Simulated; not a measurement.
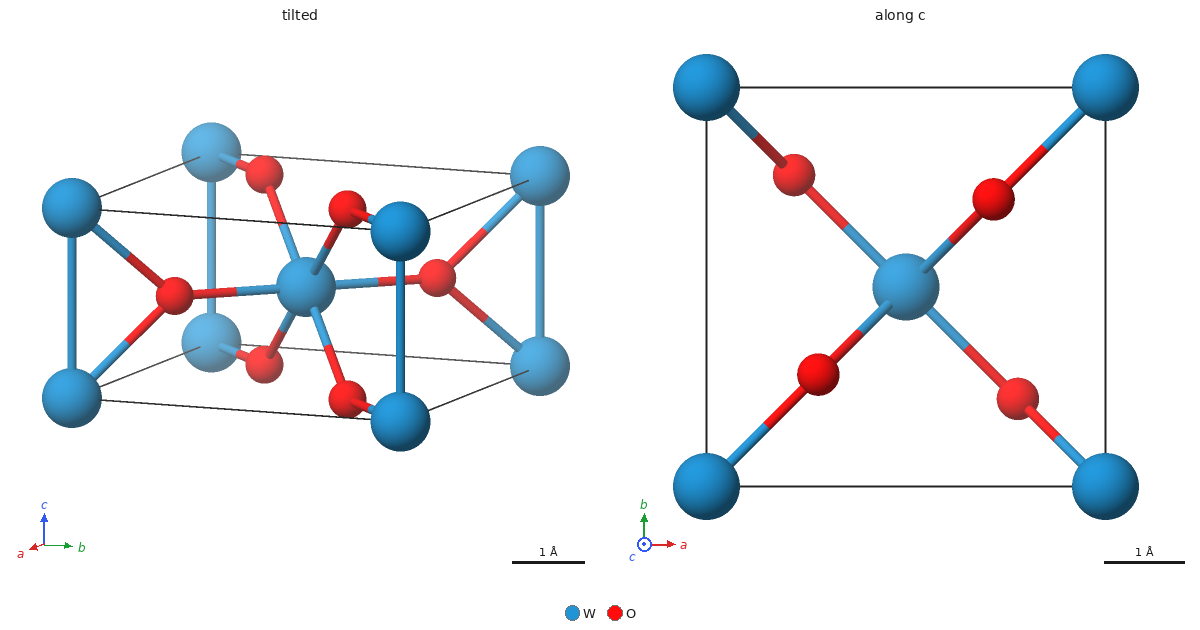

The image is a ball-and-stick drawing of a crystal, viewed slightly off an axis and along the c axis. One conventional unit cell is outlined, and atoms on its boundary appear in each equivalent place.

WO2, space group P4_2/mnm (No. 136), a = 4.997 Å, b = 4.997 Å, c = 2.700 Å, α = 90.00°, β = 90.00°, γ = 90.00°. Its origin is a structure as deposited in the Crystallography Open Database. Earlier steps of the study may have refined or changed the cell and positions. It was the input of a calculation with the program.

This one geometry was computed with an electronic-structure code (DFT, plane waves, PAW) at five levels of theory: r2SCAN, PBE with spin-orbit coupling, PBE+U (U_eff = 6.20 eV on W d), PBE and PBEsol.

> Which level gives the highest pressure at this volume, and what does that say about its equilibrium volume?

Highest: PBE+U (U_eff = 6.20 eV on W d) (4.8 GPa), which points to the largest equilibrium volume. Lowest, with the smallest volume: PBEsol (-8.3 GPa). Levels within 0.5 GPa of each other can't be told apart.

> How does the band gap change with the level of theory?

All levels give a metal.

> Collect the results in a table.

| level | cutoff (eV) | k-mesh of the run's cell | gap (eV) | pressure (GPa) |
| --- | --- | --- | --- | --- |
| r2SCAN | 500 | 8×8×14 | metal | -6.6 |
| PBE with spin-orbit coupling | 420 | 8×8×14 | metal | 0.2 |
| PBE+U (U_eff = 6.20 eV on W d) | 420 | 8×8×14 | metal | 4.8 |
| PBE | 420 | 8×8×14 | metal | 0.0 |
| PBEsol | 420 | 8×8×14 | metal | -8.3 |

Gaps are taken on the k-mesh, the band path or extra points of each run.

Wall times with 6 atoms in the input: PBE single point, 2.1 min; PBEsol single point, 2.2 min; PBE+U single point, 2.3 min; r2SCAN single point, 3.1 min; PBE single point with spin-orbit coupling, 4.4 min. They ran on one thread of Arm Neoverse V1. Launch command: `dft run input.yaml --threads 1 --pin off --max-ram 2560MiB --backend cpu --events-out ev --progress --plain --runs-dir out`. The times give a sense of scale, and aren't a controlled comparison. The hosts were shared, and the program was a development build.
